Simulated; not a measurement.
KLaGeS4

Input

```
crystal:
  lattice:
    - [6.7196720976, 0.0, 0.0250934385]
    - [0.0, 6.7829487683, 0.0]
    - [-2.6050138626, 0.0, 8.3242202368]
  atoms:
    - { symbol: K, position: [0.7319936396, 0.4873861475, 0.934615207] }
    - { symbol: K, position: [0.2680063604, 0.9873861475, 0.065384793] }
    - { symbol: La, position: [0.2315688885, 0.0036073092, 0.5542037423] }
    - { symbol: La, position: [0.7684311115, 0.5036073092, 0.4457962577] }
    - { symbol: Ge, position: [0.2203838953, 0.4734636444, 0.3158819884] }
    - { symbol: Ge, position: [0.7796161047, 0.9734636444, 0.6841180116] }
    - { symbol: S, position: [0.0153873341, 0.7349403124, 0.7304770809] }
    - { symbol: S, position: [0.4175492493, 0.4709085153, 0.1566774278] }
    - { symbol: S, position: [0.9772643886, 0.2404301093, 0.7152220922] }
    - { symbol: S, position: [0.4116935774, 0.428423962, 0.5692719216] }
    - { symbol: S, position: [0.5824507507, 0.9709085153, 0.8433225722] }
    - { symbol: S, position: [0.0227356114, 0.7404301093, 0.2847779078] }
    - { symbol: S, position: [0.9846126659, 0.2349403124, 0.2695229191] }
    - { symbol: S, position: [0.5883064226, 0.928423962, 0.4307280784] }
kpoints:
  mp_grid: { grid: [2, 2, 2] }
  band_path:
    path:
      - [0.0, 0.0, 0.0]
      - [0.0, 0.5, 0.0]
      - [0.0, 0.5, 0.5]
      - [0.0, 0.0, 0.5]
      - [-0.5, 0.0, 0.5]
      - [-0.5, 0.5, 0.5]
      - [-0.5, 0.5, 0.0]
      - [-0.5, 0.0, 0.0]
      - [-0.05, 0.0, 0.05]
    npoints: 1
hamiltonian:
  xc: pbe0
scf:
  occupations: { method: fixed }
  n_extra_bands: 7
output:
  forces: true
  stress: true
  eigenvalues: true
  write_density: true
  write_potential: true
  elf: true
  volumetric_format: npy
```

Below, planes, directions and counts refer to the conventional cell (a = 6.72 Å, b = 6.78 Å, c = 8.72 Å, α = 90.00°, β = 107.16°, γ = 90.00°).

Space group P2₁; a structure from a database of computed crystals, not necessarily the ambient phase; started from the database structure prototype, which need not be the ambient phase.

All numbers below come from an electronic-structure code, DFT, PBE0, plane waves, PAW.

> Predict the valence pseudo-density and electron localisation function between the atoms.

La–S (2.91 Å): the density is about 0.29 e/Å³ at the midpoint; the ELF peaks at about 0.90 in the valence shell of S, 0.8 Å from its nucleus, and drops to about 0.25 between the two atoms; a largely ionic contact.
K–S (3.26 Å): the density is about 0.06 e/Å³ at the midpoint; the ELF peaks at about 0.80 in the valence shell of S, 0.9 Å from its nucleus, and drops to about 0 between the two atoms; a largely ionic contact.

> Does the calculation make it a metal, or give it a gap?

It is gapped, with a Kohn–Sham gap of 4.2 eV on the k-point mesh (the band edges may lie off the mesh, which would make the gap smaller).

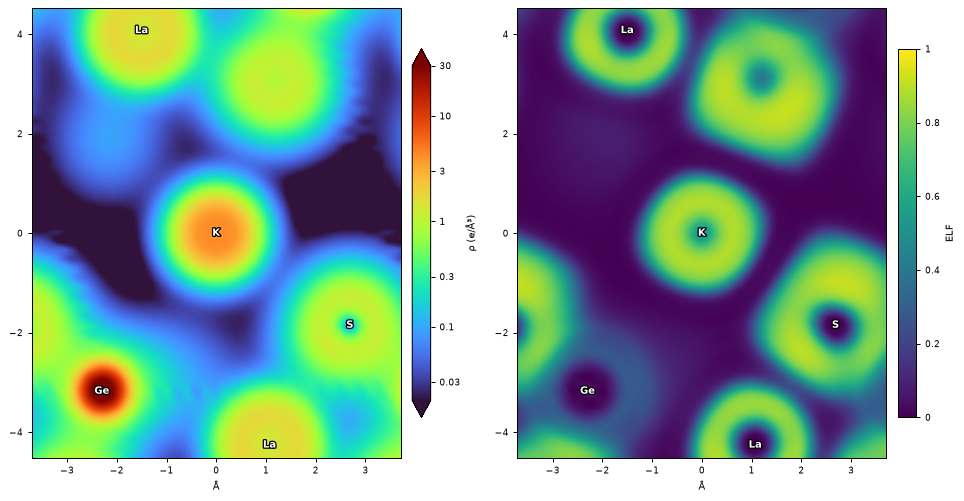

Computed valence pseudo-density and electron localisation function on the (010) plane of the conventional cell, in this order. Atoms just off the plane (S, 0.4 Å away) can leave unmarked features too.

Core electrons are frozen (PAW), and the valence fields are smoothed inside the atomic spheres.

The PBE0 single point behind this (14 atoms in its input) took 2 min on one NVIDIA H100 GPU, with 2 threads of AMD EPYC 7R13 (Zen 3). The host was shared, so the time is rough. The program was a development build.
